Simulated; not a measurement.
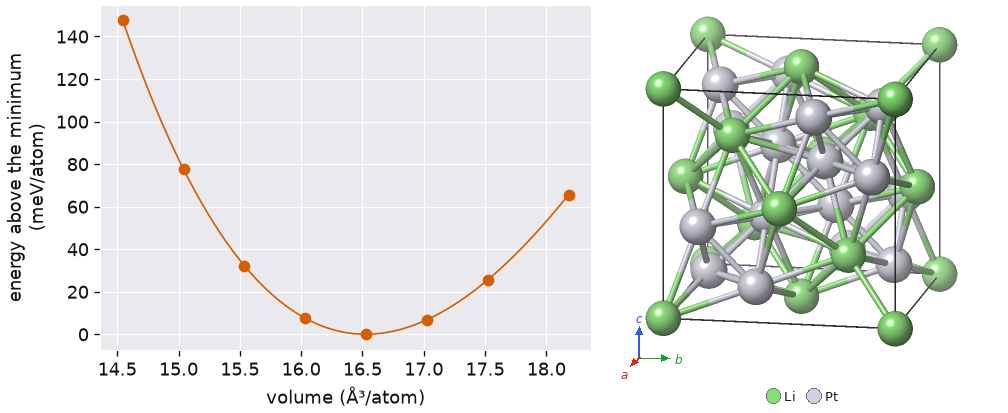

Energy above the minimum against volume for LiPt₂, space group Fd-3m (No. 227). The conventional cell is drawn beside the plot.

A third-order Birch–Murnaghan fit gives V0 = 16.53 Å³/atom, B0 = 154 GPa and B′ = 5.0. The energy above the minimum is 147.6 meV/atom at volume 14.545 Å³/atom and 65.6 meV/atom at 18.181 Å³/atom; the lowest computed point is at volume 16.528 Å³/atom (0.0 meV/atom). The solid is metallic at every point.

Computed with an electronic-structure code: third-order Birch-Murnaghan fit to density functional energies at scaled volumes of the given relaxed cell, shape and atoms relaxed at each volume (as far as symmetry leaves them free); energies count from the fitted minimum; plane waves with PAW datasets, Γ-centred k mesh. Level: PBEsol, no spin polarisation.

- wave cutoff: 420 eV
- k mesh: 8×8×8
- occupations: Gaussian
- smearing width: 0.1 eV

Cell as given: a = 5.196 Å, b = 5.196 Å, c = 5.196 Å, α = 60.00°, β = 60.00°, γ = 60.00°; 6 atoms.

Input of one of the runs behind the figure:
```
crystal:
  lattice:
    - [0.0, 3.6366784306, 3.6366784306]
    - [3.6366784306, 0.0, 3.6366784306]
    - [3.6366784306, 3.6366784306, 0.0]
  atoms:
    - { symbol: Li, position: [0.5, 0.5, 0.5] }
    - { symbol: Li, position: [0.75, 0.75, 0.75] }
    - { symbol: Pt, position: [0.125, 0.125, 0.125] }
    - { symbol: Pt, position: [0.625, 0.125, 0.125] }
    - { symbol: Pt, position: [0.125, 0.125, 0.625] }
    - { symbol: Pt, position: [0.125, 0.625, 0.125] }
basis:
  ecutwfc: 420
kpoints:
  mp_grid: { grid: [8, 8, 8] }
hamiltonian:
  xc: pbesol
scf:
  occupations: { method: gaussian, width: 0.1 }
output:
  forces: true
  stress: true
  eigenvalues: true
```

Launched with:
```bash
dft run input.yaml --threads 1 --pin off --max-ram 2560MiB --backend cpu --events-out ev --progress --plain --runs-dir out
```

Wall-clock times with 6 atoms in the input, where recorded: PBEsol single point (7 runs), 3.2 to 4.3 s each; PBEsol cell relaxation, 15 s. They ran on one thread of Intel Xeon 6975P-C (Granite Rapids). Each time covers all that its run computed. The hosts were shared with other jobs. The program was a development build.
